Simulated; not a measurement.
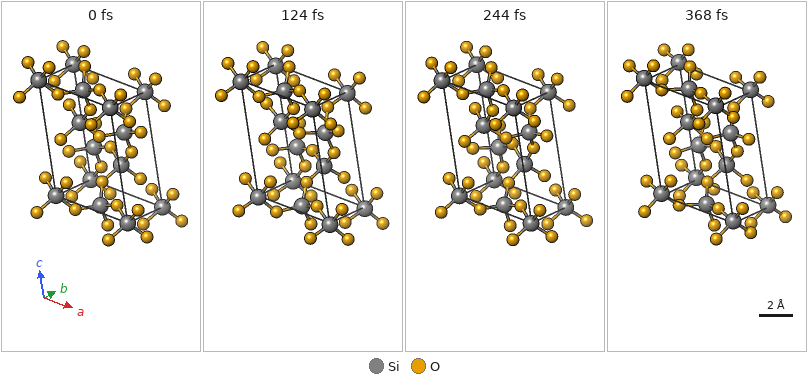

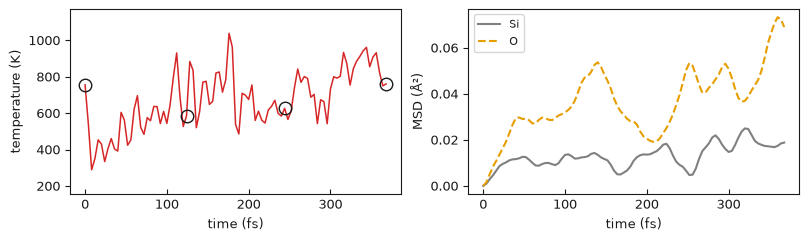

Molecular dynamics of an 18-atom cell of SiO2 (set up in I-42d), 368 fs long. Frames and the history of the run. Style: ball-and-stick. Shown: the reduced simulation cell, slightly off an axis. Bonds to atoms that aren't drawn are left out. Lengths and directions refer to the drawn axes.

Theory: DFT PBEsol, scalar-relativistic, plane waves, PAW. Run with plane-wave cutoff 420 eV; k-point mesh 2 × 2 × 2; Fermi-Dirac smearing 0.0689 eV; volume 1.02 times that of the reference cell; Langevin thermostat (NVT); set temperature 800 K; time step 4 fs; friction 0.02 per fs.

The input:
```yaml
crystal:
  lattice:
    - [-4.7795452873, 0.0, 0.0]
    - [0.0, 0.0, -7.5375908492]
    - [2.3897726436, -7.1693179309, 3.7687954246]
  atoms:
    - { symbol: Si, position: [0.6666666667, 0.6666666667, 0.3333333333] }
    - { symbol: Si, position: [0.3333333333, 0.3333333333, 0.6666666667] }
    - { symbol: Si, position: [0.0, 0.0, 0.0] }
    - { symbol: Si, position: [0.5, 0.25, 1.0] }
    - { symbol: Si, position: [0.1666666667, 0.9166666667, 0.3333333333] }
    - { symbol: Si, position: [0.8333333333, 0.5833333333, 0.6666666667] }
    - { symbol: O, position: [0.2088733333, 0.0838733333, 0.9177466667] }
    - { symbol: O, position: [0.87554, 0.75054, 0.25108] }
    - { symbol: O, position: [0.5422066667, 0.4172066667, 0.5844133333] }
    - { symbol: O, position: [0.4599533333, 0.4583333333, 0.1666666667] }
    - { symbol: O, position: [0.12662, 0.125, 0.5] }
    - { symbol: O, position: [0.7932866667, 0.7916666667, 0.8333333333] }
    - { symbol: O, position: [0.7911266667, 0.1661266667, 0.0822533333] }
    - { symbol: O, position: [0.4577933333, 0.8327933333, 0.4155866667] }
    - { symbol: O, position: [0.12446, 0.49946, 0.74892] }
    - { symbol: O, position: [0.5400466667, 0.2916666667, 0.8333333333] }
    - { symbol: O, position: [0.2067133333, 0.9583333333, 0.1666666667] }
    - { symbol: O, position: [0.87338, 0.625, 0.5] }
basis:
  ecutwfc: 420
kpoints:
  mp_grid: { grid: [2, 2, 2], shift: [0.5, 0.5, 0.5] }
hamiltonian:
  xc: pbesol
scf:
  occupations: { method: fermi_dirac, width: 0.0689 }
  lower_state_search: "off"
  convergence: { dr2_threshold: 1.0e-07 }
output:
  forces: true
  stress: true
md:
  timestep: 4.0
  n_steps: 92
  ensemble: nvt_langevin
  temperature: 800.0
  initial_velocities: maxwell_boltzmann
  seed: 23565
  friction: 0.02
```

Launched with:
```bash
dft run input.yaml --threads 4 --pin off --max-ram 5120MiB --backend cpu --events-out ev --progress --plain --runs-dir out
```

**What do the frames and curves show?**

Over the second half the temperature averages 725 K (spread ±128 K). The potential energy still changes at the end, so equilibrium isn't shown. The potential energy in the second half lies on average 90.0 meV per atom above the first frame. The mean pressure there is 1.4 GPa. In the second half of the run the atoms are, in the root-mean-square, this far from where they began (common drift taken out): O 0.21 Å, Si 0.13 Å. That is small against the typical shortest distance between atoms in the first frame, about 1.6 Å: the atoms vibrate about their sites and the arrangement holds. The time step of 4 fs is long for the fastest vibrations here (lightest element oxygen).

Cost: 100 s on 4 threads of Intel(R) Xeon(R) Platinum 8488C (Sapphire Rapids) (shared host), peak memory 0.77 GiB.
